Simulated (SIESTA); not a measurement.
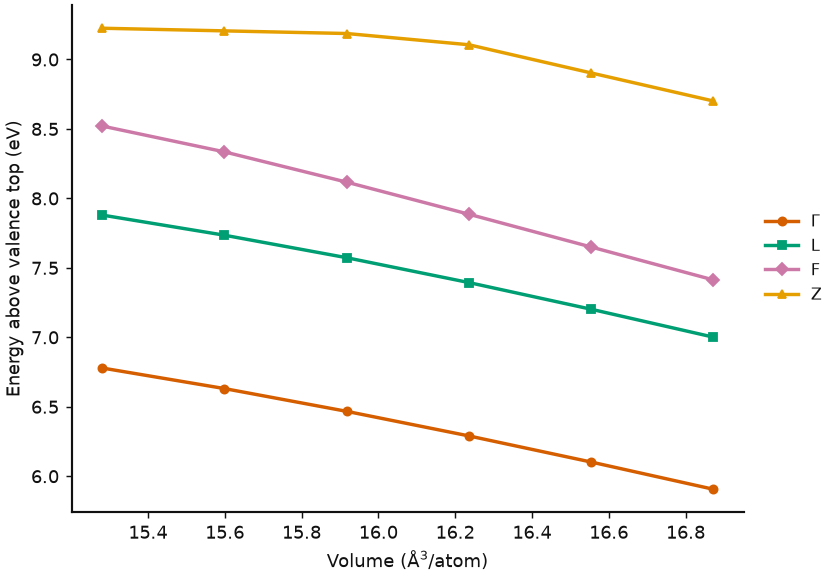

Lowest conduction level at each named k point, counted from the valence-band top at Γ. In reduced coordinates of the cell that was run, L is (0.5, 0, 0), F is (0.5, −0.5, 0) and Z is (0.5, −0.5, 0.5).

System: SiO₂, space group R32 (No. 155), 9 atoms in the primitive cell. The cell is scaled at fixed shape and fractional positions. At 16.24 Å³/atom, a = 8.004 Å, c = 7.902 Å (hexagonal axes). Level of theory: PBEsol, PseudoDojo 0.4 standard (PBEsol files), DZP (energy shift 0.003 Ry) basis, no spin polarisation, no spin-orbit coupling, 4×4×4 k mesh, Fermi-Dirac smearing of 0.05 eV; code SIESTA.

How does each level move from 15.28 Å³/atom to 16.87 Å³/atom?

Γ falls by 0.87 eV, L falls by 0.88 eV, F falls by 1.11 eV and Z falls by 0.52 eV.

Which of these conduction levels is lowest, and does that change?

The lowest is the one at Γ, over the whole range, so among these points the gap stays direct.

What are the deformation potentials dE/d ln V?

Straight lines against ln V have slopes of −8.8 eV at Γ, −8.9 eV at L and −11.3 eV at F. The points bend away from straight lines by up to 0.03 eV, so these are means over the range. No slope is given for Z, where the curve bends too much.

The values:
| volume | Γ (eV) | L (eV) | F (eV) | Z (eV) |
| --- | --- | --- | --- | --- |
| 15.28 Å³/atom | 6.78 | 7.88 | 8.52 | 9.22 |
| 15.60 Å³/atom | 6.63 | 7.73 | 8.33 | 9.21 |
| 15.92 Å³/atom | 6.47 | 7.57 | 8.12 | 9.19 |
| 16.24 Å³/atom | 6.29 | 7.39 | 7.89 | 9.11 |
| 16.55 Å³/atom | 6.10 | 7.20 | 7.65 | 8.90 |
| 16.87 Å³/atom | 5.91 | 7.00 | 7.41 | 8.70 |

The basis of atomic orbitals isn't converged, which shifts gaps and empty levels. LDA, GGA and most meta-GGA functionals understate gaps. The usual form of SiO2 is α-quartz. 15.28 Å³/atom and 15.60 Å³/atom: forces of over 1 eV/Å show positions far from the minimum, so gaps and moduli don't describe the material at rest.

Run times: 6 timed runs behind this (PBEsol single point; inputs of 9 atoms) needed 80 to 86 s of wall time each (median 83 s), on one thread of Arm Neoverse V2. Launch command of the longest: `siesta SiO2.fdf > SiO2.out 2>&1`. The hosts were shared with other jobs.
